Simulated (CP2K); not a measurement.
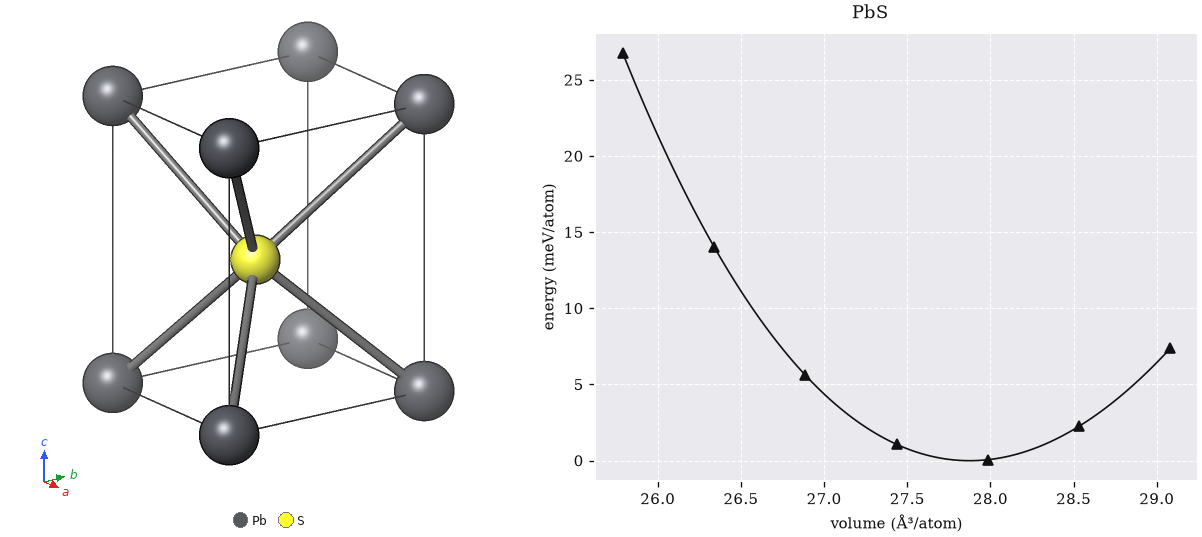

The plot gives the computed energy against volume for PbS, space group P-6m2 (No. 187). The conventional cell is drawn beside the plot.

Structure:
```cif
data_structure
_symmetry_space_group_name_H-M 'P 1'
_symmetry_Int_Tables_number 1
_cell_length_a 4.0897
_cell_length_b 4.0897
_cell_length_c 3.7882
_cell_angle_alpha 90.000
_cell_angle_beta 90.000
_cell_angle_gamma 120.000
_cell_volume 54.87
loop_
_atom_site_label
_atom_site_type_symbol
_atom_site_fract_x
_atom_site_fract_y
_atom_site_fract_z
_atom_site_occupancy
Pb1 Pb 0.00000 0.00000 0.00000 1
S1 S 0.66667 0.33333 0.50000 1
```

Method: DFT in Gaussian orbitals with a plane-wave density, no spin polarisation; energies at scaled volumes of the given cell, shape and fractions fixed, counted from the fit's minimum, third-order Birch-Murnaghan fit (CP2K 2026.2). Level: PBE.

k mesh 8×8×7; occupations Fermi–Dirac; smearing width 0.05 eV; potentials GTH PBE with UZH TZVP basis; density cutoff 6123 eV; program settings ngrids 4, basis sets Pb TZVP-MOLOPT-PBE-GTH-q4, basis sets S TZVP-MOLOPT-PBE-GTH-q6, cutoff ry 450 Ry, rel cutoff ry 60 Ry.

From this curve and the settings, what does the calculation give for the pressure at the same points?

The pressure falls from 4.41 GPa at volume 25.79 Å³/atom to −1.91 GPa at 29.08 Å³/atom, and changes sign near 27.88 Å³/atom.

```json
{"volume (Å³/atom)": "25.79", "pressure (GPa)": "4.41"}
{"volume (Å³/atom)": "26.34", "pressure (GPa)": "3.06"}
{"volume (Å³/atom)": "26.89", "pressure (GPa)": "1.86"}
{"volume (Å³/atom)": "27.44", "pressure (GPa)": "0.80"}
{"volume (Å³/atom)": "27.98", "pressure (GPa)": "-0.18"}
{"volume (Å³/atom)": "28.53", "pressure (GPa)": "-1.08"}
{"volume (Å³/atom)": "29.08", "pressure (GPa)": "-1.91"}
```

Note: spin-orbit coupling left out, heavy elements; the atomic fractions, and in a volume scan the shape, are frozen while scaling, which makes layered, chain and framework solids too stiff.

Run time: the PBE equation of state behind this (2 atoms in its input) took 90 s (wall time) on one thread of Arm Neoverse V1. The host was shared with other jobs, which can slow a run.
